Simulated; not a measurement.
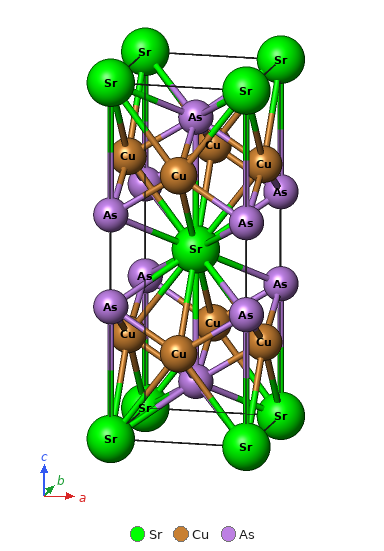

The crystal in a ball-and-stick representation, seen slightly off an axis. The frame is the conventional unit cell; atoms at its boundary are shown with their periodic copies.

SrCu$_{2}$As$_{2}$, ThCr₂Si₂ type, space group I4/mmm (No. 139), a = 4.205 Å, b = 4.205 Å, c = 10.995 Å, α = 90.00°, β = 90.00°, γ = 90.00°. The structure comes from a structure listed in the Materials Project. Earlier steps of the study may have refined or changed the cell and positions. It was run through an electronic-structure code as a DFT input.

This one geometry was computed with an electronic-structure code (DFT, plane waves, PAW) at three levels of theory: r2SCAN, LDA and PBE.

> Which level gives the highest pressure at this volume, and what does that say about its equilibrium volume?

Highest: PBE (0.0 GPa), which points to the largest equilibrium volume. Lowest, with the smallest volume: LDA (-6.6 GPa). Levels within 0.5 GPa of each other can't be told apart.

> How does the band gap change with the level of theory?

All levels give a metal.

> Collect the results in a table.

| level | cutoff (eV) | k-mesh of the run's cell | gap (eV) | pressure (GPa) |
| --- | --- | --- | --- | --- |
| r2SCAN | 500 | 12×12×12 | metal | -1.9 |
| LDA | 420 | 12×12×12 | metal | -6.6 |
| PBE | 420 | 12×12×12 | metal | 0.0 |

Gaps are taken on the k-mesh or band path of each run.

Wall-clock times with 5 atoms in the input: LDA single point, 1.7 min; PBE single point, 1.8 min; r2SCAN single point, 3.2 min. They ran on 2 threads of Arm Neoverse V2. Launch command: `dft run input.yaml --threads 2 --pin off --max-ram 5120MiB --backend cpu --events-out ev --progress --plain --runs-dir out`. Each time covers all that its run computed. The hosts were shared with other jobs. The program was a development build.
